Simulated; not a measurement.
MnO2: geometry relaxation (part 2 of 2)

Continued. System: MnO2 (Pnma, 12 atoms in the cell). Method: DFT PBE+U, scalar-relativistic, plane waves, PAW, Ueff = 3.9 eV on Mn d, spin-polarised; cutoff 420 eV, 2×6×4 k-mesh, Gaussian smearing of 0.05 eV, collinear spins. The structure derives from an entry of the Crystallography Open Database.

Geometry of the input (Å; fractional positions):
```
9.1348  0.0000  0.0000
0.0000  2.9196  0.0000
0.0000  0.0000  4.7219
Mn 0.1359  0.2500  0.0592
Mn 0.8641  0.7500  0.9408
Mn 0.3641  0.7500  0.5592
Mn 0.6359  0.2500  0.4408
O  0.7599  0.2500  0.1064
O  0.2401  0.7500  0.8936
O  0.7401  0.7500  0.6064
O  0.2599  0.2500  0.3936
O  0.9792  0.2500  0.7861
O  0.0208  0.7500  0.2139
O  0.5208  0.7500  0.2861
O  0.4792  0.2500  0.7139
```

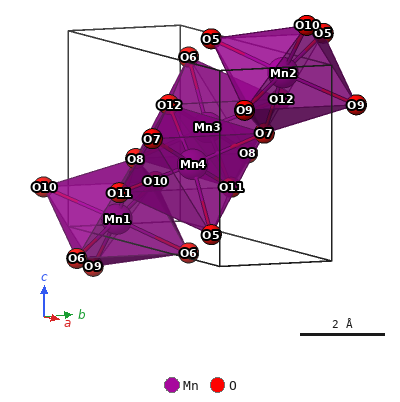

Fig. 1: The geometry at step 2 of the log (polyhedral view of the cell of the calculation, seen slightly off an axis; polyhedra are completed across the faces of the cell; atoms are numbered from 1 in the order of the input).

## The program's output, continued
```
--- Forces (eV/Å), atoms counted from 1 ---
  atom   1  Mn     0.00182477    -0.00000000     0.00373298
  atom   2  Mn    -0.00182477     0.00000000    -0.00373298
  atom   3  Mn    -0.00182477    -0.00000000     0.00373298
  atom   4  Mn     0.00182477     0.00000000    -0.00373298
  atom   5  O     -0.00105988     0.00000000     0.00696633
  atom   6  O      0.00105988    -0.00000000    -0.00696633
  atom   7  O      0.00105988     0.00000000     0.00696633
  atom   8  O     -0.00105988    -0.00000000    -0.00696633
  atom   9  O     -0.00259660    -0.00000000     0.00249758
  atom  10  O      0.00259660     0.00000000    -0.00249758
  atom  11  O      0.00259660    -0.00000000     0.00249758
  atom  12  O     -0.00259660     0.00000000    -0.00249758
  max |Σ_I F_I| component: 1.30e-18 eV/Å
--- Stress (GPa, compression-positive) ---
       -0.025114      -0.000000      -0.000000
       -0.000000       0.083751       0.000000
       -0.000000       0.000000       0.146203
  P = ⅓ Tr σ = 0.0683 GPa (0.683 kbar)
--- Band table (eV; the first three rows and the last of 48) ---
  k-point 0 ↑: bands = ["-73.6106", "-73.6097", "-73.6045", "-73.6035", "-42.3078", "-42.2992", "-42.2853", "-42.2821", "-42.2719", "-42.2688", "-42.2604", "-42.2562", "-42.2493", "-42.2395", "-42.2380", "-42.2380", "-10.5928", "-10.0034", "-9.6982", "-8.9857", "-8.7008", "-8.6326", "-8.5686", "-8.4615", "0.7500", "1.3504", "1.4842", "1.5862", "1.8340", "2.3974", "2.4320", "2.4821", "2.7971", "2.9522", "3.2716", "3.2827", "3.4403", "3.8058", "4.0201", "4.0243", "4.2232", "4.3290", "4.6010", "4.6066", "5.0364", "5.5925", "5.7970", "6.0637", "6.0950", "6.5335", "6.6817", "6.7102", "7.0330", "7.1111", "7.4175", "7.5370", "7.6189", "7.9991", "8.0580", "8.2104", "9.3780", "9.8715", "10.7470", "10.7625", "10.8883", "10.9904", "11.0000", "11.3035", "15.6097", "17.6009", "18.3367", "19.2303", "19.3675"]
  k-point 1 ↑: bands = ["-73.6105", "-73.6099", "-73.6044", "-73.6036", "-42.3068", "-42.3008", "-42.2848", "-42.2826", "-42.2715", "-42.2692", "-42.2592", "-42.2565", "-42.2488", "-42.2423", "-42.2374", "-42.2367", "-10.4681", "-10.0304", "-9.6016", "-9.1093", "-8.6904", "-8.6651", "-8.6179", "-8.5328", "0.8371", "1.4342", "1.5091", "1.5191", "1.9621", "2.4558", "2.5091", "2.5816", "2.6832", "3.0816", "3.2407", "3.2546", "3.4517", "3.6954", "4.0121", "4.0122", "4.2648", "4.3269", "4.5174", "4.5739", "5.0630", "5.4346", "6.0263", "6.1065", "6.1149", "6.5851", "6.7081", "6.8595", "6.8999", "7.0740", "7.3889", "7.5595", "7.5985", "7.6121", "8.0366", "8.1012", "9.2406", "10.0899", "10.3192", "10.7390", "10.8956", "10.9514", "11.0183", "11.0619", "16.3693", "18.1917", "18.8189", "19.0492", "19.9525"]
  k-point 2 ↑: bands = ["-73.6102", "-73.6102", "-73.6040", "-73.6040", "-42.3041", "-42.3041", "-42.2837", "-42.2837", "-42.2703", "-42.2703", "-42.2574", "-42.2574", "-42.2463", "-42.2463", "-42.2365", "-42.2365", "-10.1986", "-10.1986", "-9.3693", "-9.3693", "-8.6897", "-8.6897", "-8.6354", "-8.6354", "1.1192", "1.1192", "1.5365", "1.5365", "2.3734", "2.3734", "2.5755", "2.5755", "2.9664", "2.9664", "3.1965", "3.1965", "3.5298", "3.5298", "4.0090", "4.0090", "4.3128", "4.3128", "4.5296", "4.5296", "5.1099", "5.1099", "6.1007", "6.1007", "6.4848", "6.4848", "6.8861", "6.8861", "7.0386", "7.0386", "7.2199", "7.2199", "7.4140", "7.4140", "8.1352", "8.1352", "9.4929", "9.4929", "10.5496", "10.5496", "10.7923", "10.7923", "10.9998", "10.9998", "17.9359", "17.9359", "19.3022", "19.3022", "19.8984"]
  k-point 23 ↓: bands = ["-69.9545", "-69.9545", "-69.9545", "-69.9545", "-38.8789", "-38.8789", "-38.8789", "-38.8789", "-38.7190", "-38.7190", "-38.7190", "-38.7190", "-38.6051", "-38.6051", "-38.6051", "-38.6051", "-9.2660", "-9.2660", "-9.2660", "-9.2660", "-8.8131", "-8.8131", "-8.8131", "-8.8131", "2.8523", "2.8523", "2.8523", "2.8523", "3.7398", "3.7398", "3.7398", "3.7398", "4.5312", "4.5312", "4.5312", "4.5312", "5.3177", "5.3177", "5.3177", "5.3177", "6.3480", "6.3480", "6.3480", "6.3480", "7.1543", "7.1543", "7.1543", "7.1543", "11.0364", "11.0364", "11.0364", "11.0364", "11.4448", "11.4448", "11.4448", "11.4448", "11.7759", "11.7759", "11.7759", "11.7759", "12.1829", "12.1829", "12.1829", "12.1829", "13.0411", "13.0411", "13.0411", "13.0411", "20.4843", "20.4843", "20.4843", "20.4843", "21.8221"]
Occupation matrices written to [file]
--- Relaxed structure (1 steps of the walk, 1 accepted, 1 SCFs on fresh bases) ---
  F+E_penalty+E_count = -20124.89662820 eV   max|allowed force component| = 6.966e-3 eV/Å   (the final SCF, on the basis selected at the relaxed cell)
  cell:  # Å, volume = 125.9334 Å³
    - [9.1348304316, 0.0, 0.0]
    - [0.0, 2.9195939837, 0.0]
    - [0.0, 0.0, 4.7219122221]
  atoms:
    - { symbol: Mn, position: [0.135881283, 0.24999999999999997, 0.05917310550000001] }
    - { symbol: Mn, position: [0.8641187170000001, 0.7499999999999999, 0.9408268945] }
    - { symbol: Mn, position: [0.364118717, 0.7499999999999999, 0.5591731055] }
    - { symbol: Mn, position: [0.635881283, 0.24999999999999997, 0.44082689450000007] }
    - { symbol: O, position: [0.7598678531, 0.24999999999999997, 0.1064467717] }
    - { symbol: O, position: [0.2401321469, 0.7499999999999999, 0.8935532283000001] }
    - { symbol: O, position: [0.7401321469, 0.7499999999999999, 0.6064467717] }
    - { symbol: O, position: [0.2598678531, 0.24999999999999997, 0.3935532283] }
    - { symbol: O, position: [0.9791951848000001, 0.24999999999999997, 0.7861028994] }
    - { symbol: O, position: [0.0208048152, 0.7499999999999999, 0.2138971006] }
    - { symbol: O, position: [0.5208048152, 0.7499999999999999, 0.2861028994] }
    - { symbol: O, position: [0.4791951848, 0.24999999999999997, 0.7138971006] }
--- Löwdin populations: 12 sites ---
  site symbol       q [e]    m [muB]
     0     Mn     13.5199     3.2320
     1     Mn     13.5199     3.2320
     2     Mn     13.5199     3.2320
     3     Mn     13.5199     3.2320
     4      O      6.7308    -0.0578
     5      O      6.7308    -0.0578
     6      O      6.7308    -0.0578
     7      O      6.7308    -0.0578
     8      O      6.6343    -0.2020
     9      O      6.6343    -0.2020
    10      O      6.6343    -0.2020
    11      O      6.6343    -0.2020
  spilling = 0.004259 (of n_electrons = 108.000000)
```

## File populations.tsv
```
# site	symbol	l	j	q_up	q_dn
# orbitals = lowdin
# n_electrons = 108.000000
# spilling = 0.004259
# projection_atom_Mn: [Ne] 3s2 3p6 3d5 4s2
# projection_atom_O: [He] 2s2 2p4
0	Mn	0_3S	-	0.999377	0.999460
0	Mn	0_4S	-	0.222222	0.193570
0	Mn	1_3P	-	2.997713	2.998081
0	Mn	2_3D	-	4.156627	0.952868
1	Mn	0_3S	-	0.999377	0.999460
1	Mn	0_4S	-	0.222222	0.193570
1	Mn	1_3P	-	2.997713	2.998081
1	Mn	2_3D	-	4.156627	0.952868
2	Mn	0_3S	-	0.999377	0.999460
2	Mn	0_4S	-	0.222222	0.193570
2	Mn	1_3P	-	2.997713	2.998081
2	Mn	2_3D	-	4.156627	0.952868
3	Mn	0_3S	-	0.999377	0.999460
3	Mn	0_4S	-	0.222222	0.193570
3	Mn	1_3P	-	2.997713	2.998081
3	Mn	2_3D	-	4.156627	0.952868
4	O	0_2S	-	0.907222	0.899369
4	O	1_2P	-	2.429301	2.494919
5	O	0_2S	-	0.907222	0.899369
5	O	1_2P	-	2.429301	2.494919
6	O	0_2S	-	0.907222	0.899369
6	O	1_2P	-	2.429301	2.494919
7	O	0_2S	-	0.907222	0.899369
7	O	1_2P	-	2.429301	2.494919
8	O	0_2S	-	0.926297	0.917982
8	O	1_2P	-	2.289855	2.500141
9	O	0_2S	-	0.926297	0.917982
9	O	1_2P	-	2.289855	2.500141
10	O	0_2S	-	0.926297	0.917982
10	O	1_2P	-	2.289855	2.500141
11	O	0_2S	-	0.926297	0.917982
11	O	1_2P	-	2.289855	2.500141
```

## Trajectory as extended XYZ (Å, eV, eV/Å), 2 frames, from step=1 to step=2
```
12
Lattice="9.1348 0.0000 0.0000 0.0000 2.9196 0.0000 0.0000 0.0000 4.7219" Properties=species:S:1:pos:R:3:forces:R:3 step=1 energy=-20124.89663 pressure_GPa=0.07
Mn    1.2413    0.7299    0.2794    0.0018   0.0000   0.0037
Mn    7.8936    2.1897    4.4425   -0.0018   0.0000  -0.0037
Mn    3.3262    2.1897    2.6404   -0.0018   0.0000   0.0037
Mn    5.8087    0.7299    2.0815    0.0018   0.0000  -0.0037
O     6.9413    0.7299    0.5026   -0.0011   0.0000   0.0070
O     2.1936    2.1897    4.2193    0.0011   0.0000  -0.0070
O     6.7610    2.1897    2.8636    0.0011   0.0000   0.0070
O     2.3738    0.7299    1.8583   -0.0011   0.0000  -0.0070
O     8.9448    0.7299    3.7119   -0.0026   0.0000   0.0025
O     0.1900    2.1897    1.0100    0.0026   0.0000  -0.0025
O     4.7575    2.1897    1.3510    0.0026   0.0000   0.0025
O     4.3774    0.7299    3.3710   -0.0026   0.0000  -0.0025
12
Lattice="9.1348 0.0000 0.0000 0.0000 2.9196 0.0000 0.0000 0.0000 4.7219" Properties=species:S:1:pos:R:3:forces:R:3 step=2 energy=-20124.89663 pressure_GPa=0.07
Mn    1.2413    0.7299    0.2794    0.0018   0.0000   0.0037
Mn    7.8936    2.1897    4.4425   -0.0018   0.0000  -0.0037
Mn    3.3262    2.1897    2.6404   -0.0018   0.0000   0.0037
Mn    5.8087    0.7299    2.0815    0.0018   0.0000  -0.0037
O     6.9413    0.7299    0.5026   -0.0011   0.0000   0.0070
O     2.1936    2.1897    4.2193    0.0011   0.0000  -0.0070
O     6.7610    2.1897    2.8636    0.0011   0.0000   0.0070
O     2.3738    0.7299    1.8583   -0.0011   0.0000  -0.0070
O     8.9448    0.7299    3.7119   -0.0026   0.0000   0.0025
O     0.1900    2.1897    1.0100    0.0026   0.0000  -0.0025
O     4.7575    2.1897    1.3510    0.0026   0.0000   0.0025
O     4.3774    0.7299    3.3710   -0.0026   0.0000  -0.0025
```

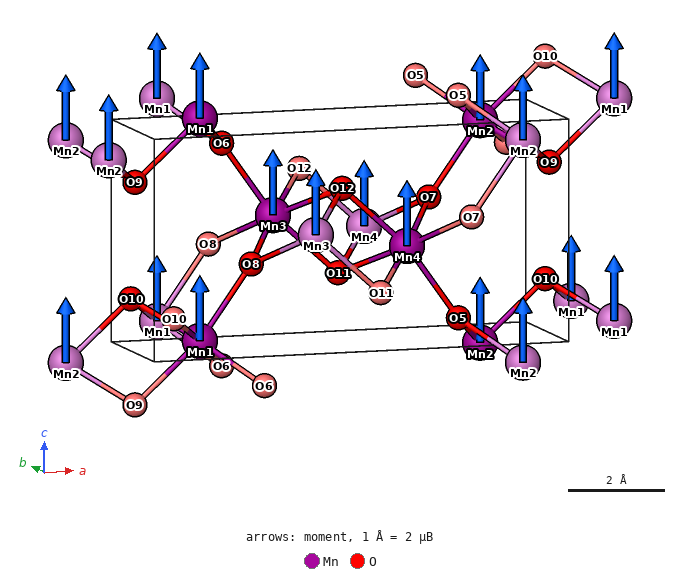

Fig. 2: Magnetic moments of the sites as blue arrows (ball-and-stick view of the cell of the calculation, seen slightly off an axis; neighbours outside the cell are drawn fainter; atoms are numbered from 1 in the order of the input); small moments hardly show. The run is collinear, so the axis drawn is arbitrary. Site moments: all 4 Mn atoms (2.82 μB); O9, O10, O11, O12 (−0.19 μB); O5, O6, O7, O8 (−0.07 μB). They are counted near the atoms and needn't add up to the moment of the cell.

Time and hardware: the PBE+U fixed-volume relaxation behind this (12 atoms in its input) took 8.9 s of wall time on 8 threads of Intel Xeon Platinum 8259CL (Skylake/Cascade Lake), with a peak memory of 1 GiB. The command was `dft run input.yaml --threads 8 --pin off --max-ram 22528MiB --backend cpu --events-out ev --progress --plain --runs-dir out`. The host was shared, so the time is rough. The program was a development build.
